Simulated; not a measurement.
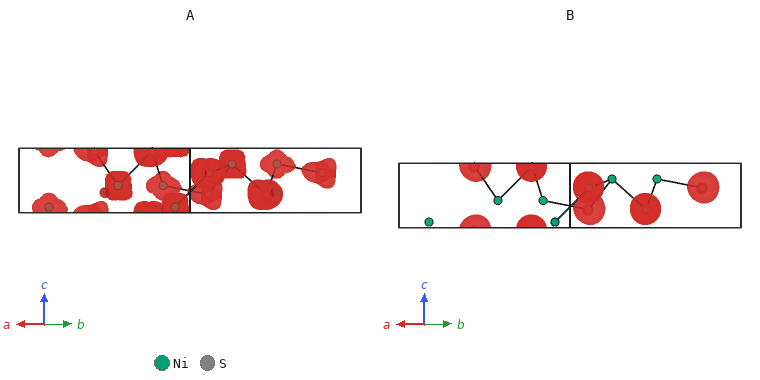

NiS: densities of the states in two energy windows, as isosurfaces (each at a level of its own) in the conventional cell.

Space group R3m; spin-polarised.

Method: DFT PBE, scalar-relativistic, plane waves, PAW.

In a PAW calculation such maps are meaningful between the atoms, not at the nuclei.

Q: The windows, about the Fermi level, are −15.7 to −13.0 eV and −5.2 to −2.6 eV. Which panel shows which?

A: Panel A: −5.2 to −2.6 eV, the middle third of the occupied valence band, mainly Ni 3d (50 %) and S 3p (45 %).
Panel B: −15.7 to −13.0 eV, a separate group of bands (semicore or deep states), mainly S 3s (80 %) and Ni 4s (10 %).
The characters are Löwdin shares on a minimal set of atomic orbitals.

Cost of the run: 3 min on 2 threads of Arm Neoverse N1, on a shared host, peak memory 0.82 GiB.
